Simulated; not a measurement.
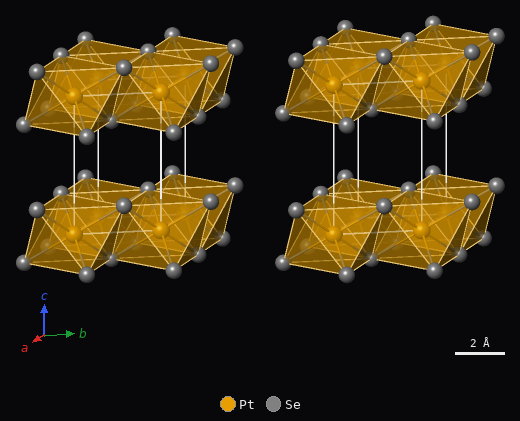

Two geometries of a crystal of PtSe2 (set up in P-3m1), drawn at one scale. One is the start of a relaxation, the other its converged end. A polyhedral model of the cell of the calculation, seen slightly off an axis.

Level of theory: DFT PBE, scalar-relativistic, plane waves, PAW. Settings: plane-wave cutoff 420 eV; k-point mesh 12 × 12 × 6; occupations gaussian; smearing width 0.02 eV; no spin polarisation; cell and atoms relaxed; force threshold 0.005 eV/Å; at most 80 steps.

Which geometry has the lower energy?

Answer. The right one is the relaxed one. The largest moves relative to the cell, 0.12 Å, are those of Se atoms. Pt stays in place. The drawn cell changes as follows: a = b 3.717 → 3.754 Å (+1.0 %), c 5.820 → 6.305 Å (+8.3 %); the volume changes by +10.5 %. Near-neighbour distances that change, for instance: Pt–Se 2.515 → 2.530 Å. The space group stays P-3m1 (No. 164). The energy falls by 20.1 meV per cell of the calculation in 7 accepted moves (8 points after the start). Largest force component: 0.14 eV/Å at the start, 0.001 eV/Å at the end. Pressure: 2.35 GPa at the start and 0.02 GPa at the end. At 1 point the geometry stayed and the basis and grid were re-selected for the new cell (energy shift of 1.5 meV per cell of the calculation at most each time). The run took 17 s on 4 threads of Oxide Virtual Turin-like Processor (Zen 5), on a shared host, peak memory 0.57 GiB.

Limits of the set-up: without a dispersion correction the spacing of layers or molecules that only dispersion holds together is unreliable.
